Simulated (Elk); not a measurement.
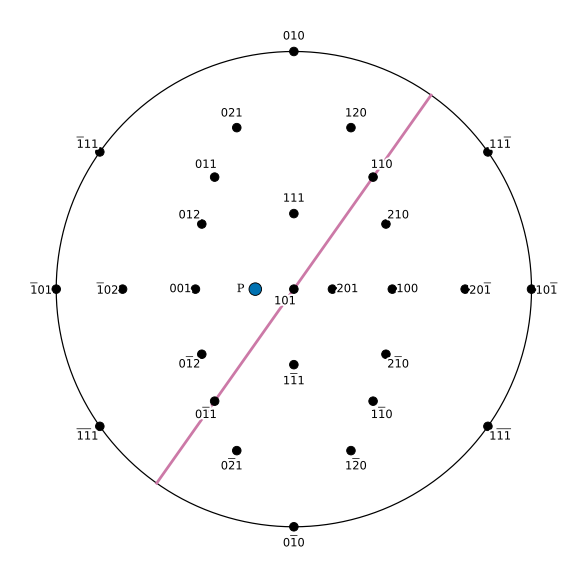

Stereographic projection of plane normals (upper hemisphere) centred on (1 0 1). Crystal: Mo, a calculation's input that goes back to an entry of the Crystallography Open Database (an earlier step may have relaxed or displaced it). The drawing is computed from the coordinates (standard cell, symmetry found to 0.002 Å).

a = 4.030 Å, b = 4.030 Å, c = 4.030 Å, α = 90.00°, β = 90.00°, γ = 90.00°.

Index the pole marked P.

P is (1 0 2), 18.4° from the centre.

Which zone does the coloured great circle trace?

The zone [1 −1 −1]: its poles satisfy h − k − l = 0.

What is the angle between the normals of (1 −1 −1) and (2 1 0), and what are their d_hkl = 1/|g|?

75.0°; d = 2.327 Å and 1.802 Å.

Cost: the run behind this needed 23 s of wall time on one thread (processor not recorded).
